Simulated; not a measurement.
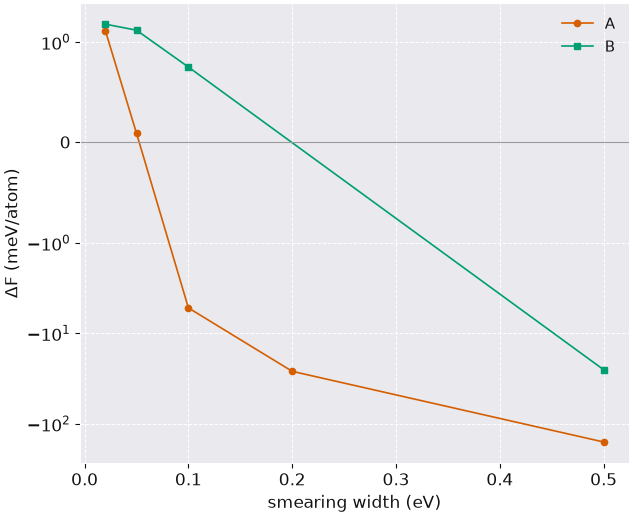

Free energy against smearing width for several smearing schemes.
The run: LiMg (Pm-3m, 2 atoms in the cell), by the program, DFT PBE, scalar-relativistic, plane waves, PAW; cutoff 420 eV, 12×12×12 k-mesh.
ΔF is counted from the tetrahedron result.

Which curve is which among Fermi–Dirac smearing and Gaussian smearing?

A is Fermi–Dirac smearing: −160 meV/atom at 0.5 eV. B is Gaussian smearing: −25 meV/atom at 0.5 eV. Fermi–Dirac and Gaussian smearing lower the free energy by a term of second order in the width, Fermi–Dirac the more as its tails are broader at the same width; Methfessel–Paxton and cold smearing are built to cancel that term.

Run times: 10 timed runs behind this (PBE single point; inputs of 2 atoms) took 0.96 to 1.3 s of wall time each (median 1 s), on 2 threads (processor not recorded). The program was a development build.
